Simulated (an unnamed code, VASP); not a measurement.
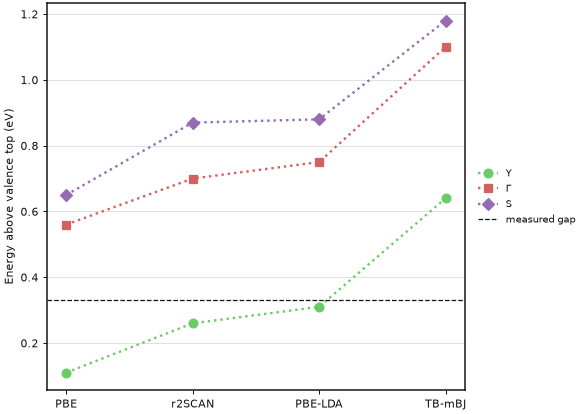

Lowest conduction level at each named k point, counted from the valence-band top at Y, by several methods on one cell of P, space group Cmce (No. 64), 4 atoms in the primitive cell; a = 5.71 Å, b = 5.71 Å, c = 4.54 Å, α = 90.00°, β = 90.00°, γ = 146.44°. All runs are without spin-orbit coupling and carry no moments. In reduced coordinates of the cell that was run, Y is (−0.5, 0.5, 0) and S is (0, 0.5, 0). The dashed line is the measured gap, 0.33 eV at 300 K (doi:10.1038/s41467-022-30341-4).

| method | program | Y (eV) | Γ (eV) | S (eV) |
| --- | --- | --- | --- | --- |
| PBE | VASP | 0.11 | 0.56 | 0.65 |
| r2SCAN | VASP | 0.26 | 0.70 | 0.87 |
| PBE-LDA | unnamed-code LAPW | 0.31 | 0.75 | 0.88 |
| TB-mBJ | VASP | 0.64 | 1.10 | 1.18 |

> One method is left out: r2SCAN50. Predict its row. It was run as: r2SCAN50, VASP PAW PBE potentials, release 64 (P), 4×4×3 k mesh, 520 eV cutoff, Fermi-Dirac smearing of 0.05 eV (VASP).

Exact exchange opens the gap over the semilocal values shown, the highest of which is 0.64 eV (TB-mBJ) at Y. r2SCAN50 gives 2.80 eV at Y, 3.31 eV at Γ and 3.51 eV at S, which is +2.69 eV from PBE at Y.

> How far does each method lie from the measured gap?

The misses are −0.22 eV for PBE, −0.07 eV for r2SCAN, −0.02 eV for PBE-LDA, +0.31 eV for TB-mBJ and +2.47 eV for r2SCAN50. The measured value also holds zero-point and thermal shifts, which these runs lack.

> Does r2SCAN50 shift these levels rigidly from PBE?

The shifts are +2.69 eV at Y, +2.75 eV at Γ and +2.86 eV at S: a spread of 0.17 eV on a mean of 2.77 eV, so one shift describes them well.

Settings. PBE: VASP PAW PBE potentials, release 64 (P), 8×8×6 k mesh, 520 eV cutoff, Fermi-Dirac smearing of 0.05 eV (VASP). r2SCAN: VASP PAW PBE potentials, release 64 (P), 8×8×6 k mesh, 520 eV cutoff, Gaussian smearing of 0.02 eV (VASP 6.6.1). PBE-LDA: all-electron LAPW, 8×8×6 k mesh, Fermi-Dirac smearing of 0.15 eV (unnamed code). TB-mBJ: VASP PAW PBE potentials, release 64 (P), 8×8×6 k mesh, 520 eV cutoff, Gaussian smearing of 0.02 eV (VASP).

These are five of the 16 methods that were run on this cell. The runs come from different programs and meshes, which adds differences of its own. LDA, GGA and most meta-GGA functionals understate gaps. r2SCAN, TB-mBJ and r2SCAN50: the PAW data sets were made with another functional. TB-mBJ: this is a model potential built to give gaps, with no total energy. r2SCAN50: the k mesh is coarse, so the values aren't converged, least of all with exact exchange.

Wall times: PBE-LDA single point in the unnamed code, 21 s on 2 threads. They ran on various AMD EPYC, Arm Neoverse and Intel Xeon processors. The hosts were shared, and the unnamed code was a development build.
